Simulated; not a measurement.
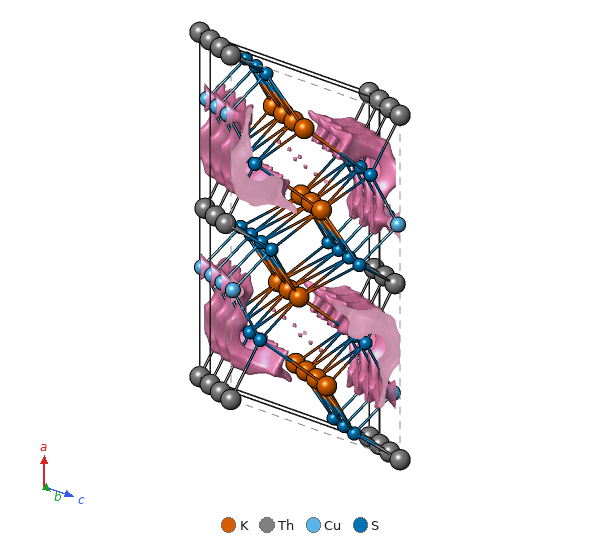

Bond-valence mismatch map for Cu+ in K2ThCu2S4 (C2/m, No. 12): the pink surface encloses the points where |V − 1| < 0.3 v.u. (1×3×1 cells, view nearly along [010]). Pale faces close the region where the drawn box cuts it.

At each point the valence sum V of a Cu+ ion is computed from the anions within 5 Å (s = exp((R0 − d)/b), R0 fitted to published crystal structures with b = 0.37 Å; R0: Cu+–S 1.861 Å). Points too close to the other cations are excluded (2.3 Å from K, 2.3 Å from Th). The other Cu+ ions are ignored. This is an empirical screen for pathways, not an energy calculation.

Origin of the cell: the end point of a relaxation at fixed volume with DFT PBEsol, scalar-relativistic, plane waves, PAW.

```
CELL_PARAMETERS angstrom
14.34112 0.00000 0.00000
0.00000 3.95788 0.00000
-2.56651 0.00000 7.06747
ATOMIC_POSITIONS crystal
K 0.63785 0.50000 0.56647
K 0.86215 0.00000 0.43353
Th 0.00000 0.00000 0.00000
Cu 0.81969 0.50000 0.01203
Cu 0.68031 0.00000 0.98797
S 0.97685 0.50000 0.24025
S 0.52315 0.00000 0.75975
S 0.70336 0.50000 0.17326
S 0.79664 0.00000 0.82674
K 0.13785 0.00000 0.56647
K 0.36215 0.50000 0.43353
Th 0.50000 0.50000 0.00000
Cu 0.31969 0.00000 0.01203
Cu 0.18031 0.50000 0.98797
S 0.47685 0.00000 0.24025
S 0.02315 0.50000 0.75975
S 0.20336 0.00000 0.17326
S 0.29664 0.50000 0.82674
```

### How are the low-mismatch regions connected (counting the regions that come within 0.6 Å of a Cu site)?

The regions form one-dimensional channels along [010].

### At which mismatch do paths open?

From a mismatch of about 0.20 v.u. the regions form one-dimensional channels along [010]. No second or third dimension opens below 0.7 v.u. These are grid estimates, good to about 0.1 v.u.

### What is the valence sum at the Cu sites themselves?

1.04 v.u., against the formal 1.

The PBEsol fixed-volume relaxation behind this (9 atoms in its input) took 19 s (wall time) on 8 threads of Arm Neoverse V2. The command was `dft run input.yaml --threads 8 --pin off --max-ram 12288MiB --backend cpu --events-out ev --progress --plain --runs-dir out`. The host was shared, so the time is rough. The program was a development build.
